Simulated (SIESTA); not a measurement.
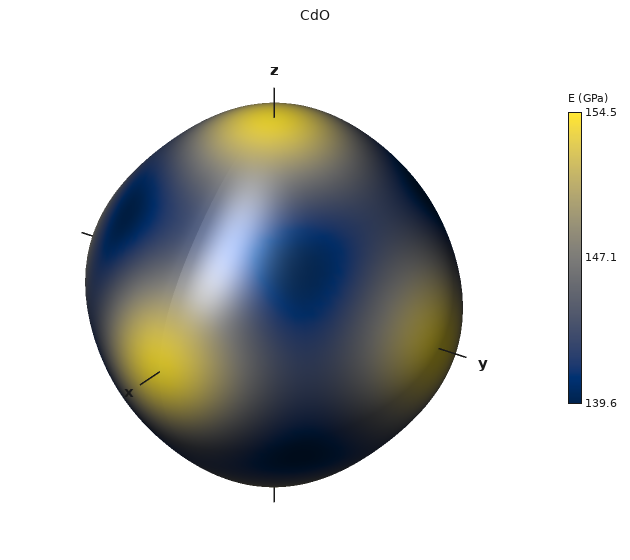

The plot gives the computed Young's modulus as a surface whose radius and colour give its value in each direction for CdO, space group Fm-3m (No. 225).

Starting cell:
```xyz
2
Lattice="0.0000 2.3878 2.3878 2.3878 0.0000 2.3878 2.3878 2.3878 0.0000" Properties=species:S:1:pos:R:3 pbc="T T T"
Cd    0.0000    0.0000    0.0000
O     2.3878    2.3878    2.3878
```

Calculation (SIESTA 5.4.2): DFT in numerical atomic orbitals with pseudopotentials, no spin polarisation; elastic constants in Voigt order on the axes of the given cell. Level: PBE.

k mesh 8×8×8; occupations Fermi–Dirac; smearing width 0.05 eV; potentials PseudoDojo 0.4 standard, converted to PSML; program settings basis DZP, mesh cutoff 800 Ry.

Between which limits does E lie over all directions?

Answer. Over all directions E runs from 140 to 155 GPa, a ratio of 1.11, so the solid is nearly isotropic.

What is E along the Cartesian axes and along their diagonal?

Answer. E is 155 GPa along x, y and z alike, and 140 GPa along the body diagonal x + y + z.

Limits of the calculation: mulliken charges of long orbitals.

Wall times with 2 atoms in the input: PBE relaxation (11 runs), 15 to 16 s each; PBE elastic-constant run, 3.1 min. They ran on one thread of AMD EPYC 9R45 (Zen 5). This isn't a like-for-like benchmark. The hosts were shared with other jobs, which can slow a run.
